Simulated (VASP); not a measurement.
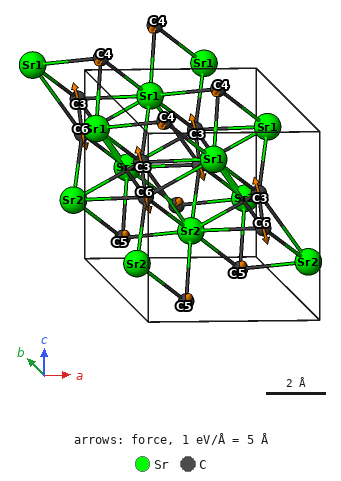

Starting geometry of crystalline SrC₂ (set up in C2/c) with the computed forces as orange arrows. A ball-and-stick model of the conventional cell (2 times the calculation's cell), repeated 1 × 2 × 1 with one cell outlined, seen from a free direction. Lengths and directions refer to the drawn axes.

The run lets cell and atoms move.

These are results of Kohn-Sham DFT of a periodic cell, LDA, VASP PAW LDA potentials, recommended in VASP 6.6.1, not measurements.

Input file:
```
SYSTEM = SrC2
PREC = Accurate
ENCUT = 600
EDIFF = 1E-7
ISMEAR = 0
SIGMA = 0.02
LREAL = .False.
LASPH = .True.
NELM = 60
ALGO = Normal
ISIF = 3
LWAVE = .False.
LCHARG = .False.
IBRION = 2
NSW = 90
EDIFFG = -0.005
```

Command:
```bash
cat potpaw_LDA.64/Sr_sv/POTCAR potpaw_LDA.64/C/POTCAR > POTCAR
mpirun -np 1 vasp_std > vasp.out
```

What follows when this structure is relaxed?

It isn't relaxed: the largest force vector, on C atoms, is 0.12 eV/Å. The final displacements have little in common with the starting forces (cosine between the two patterns 0.20). The largest moves relative to the cell, 0.035 Å, are those of Sr1 and Sr2. Sr2 goes along −b. Largest moves by element: Sr 0.035 Å, C 0.020 Å. The volume changes by −6.9 %, with a 7.058 → 6.867 Å (−2.7 %), b 4.432 → 4.308 Å (−2.8 %), c 7.789 → 7.643 Å (−1.9 %), β 107.8° → 107.2°. Some distances before and after: Sr1–C3 2.977 → 2.871 Å, Sr1–C5 3.343 → 3.266 Å, Sr1–C3 (another image) 2.797 → 2.725 Å, Sr1–C5 (another image) 2.958 → 2.904 Å. Among the angles between lasting bonds that change: Sr2–C4–C5 78.7° → 76.0°. The space group stays C2/c (No. 15). Over 53 geometry steps the energy falls by 15.0 meV per atom. Largest force component: 0.096 eV/Å at the start, 0.0041 eV/Å at the end. The pressure goes from −3.34 to 0.00 GPa. It ran on 1 thread of Intel(R) Xeon(R) Platinum 8259CL CPU @ 2.50GHz (Skylake/Cascade Lake) (shared host).

Cost: the LDA cell relaxation behind this (6 atoms in its input) took 81 min of wall time on one MPI rank of Intel Xeon Platinum 8259CL (Skylake/Cascade Lake). The machine was shared with other jobs, which can slow a run.
